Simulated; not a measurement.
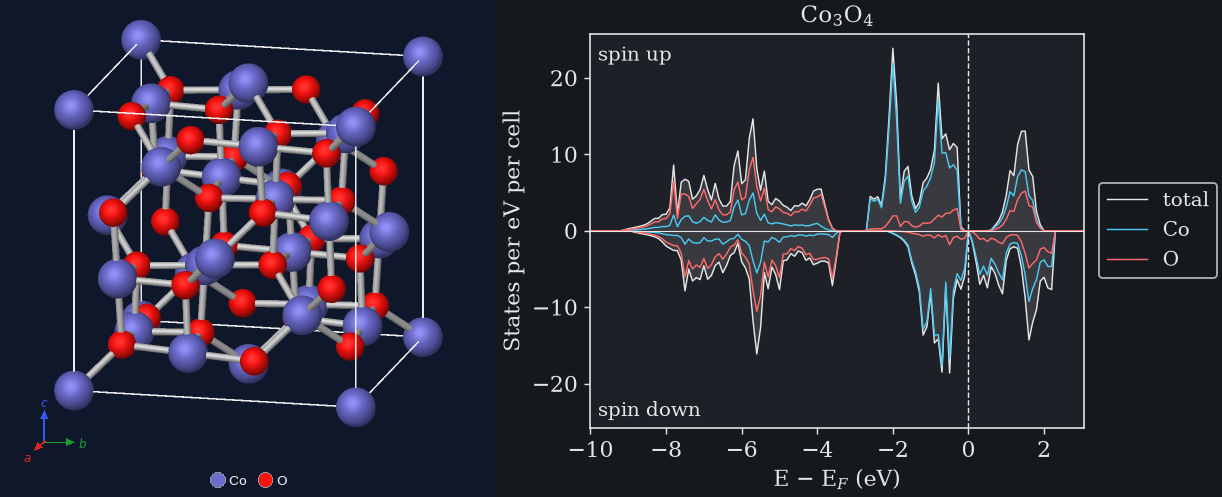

Density of states of Co$_{3}$O$_{4}$, space group Fd-3m, 14 atoms in the cell, beside the structure. Level of theory: DFT PBEsol, scalar-relativistic, plane waves, PAW, spin-polarised, 8×8×8 k mesh, Gaussian smearing of 0.01 eV. Energies are counted from the Fermi level. The partial curves are projected on Löwdin-orthogonalised atomic shells. Spin-down states are drawn negative.

There is a gap; over the k points computed it is 0.13 eV. By projected weight, the top eV of the valence band is Co (85 %) and O (15 %); the bottom eV of the conduction band is Co (80 %) and O (20 %). The upper group of valence states starts about 2.5 eV under the valence-band top (which lies at −0.1 eV on this axis), with a gap beneath it; it holds about 38 electrons a cell. The two spin channels differ: the cell has a net moment of 6.0 μB, with spin up in the majority.

Gaps of Fe, Co and Ni magnets come out somewhat low on these PAW datasets. A lower state was found for this cell.

The run behind this (14 atoms in its input, 3 SCF iterations) needed 3.7 min of wall time on 4 threads of virtual AMD Turin (Zen 5), with a peak memory of 5.1 GiB. The host was shared, and the program was a development build.
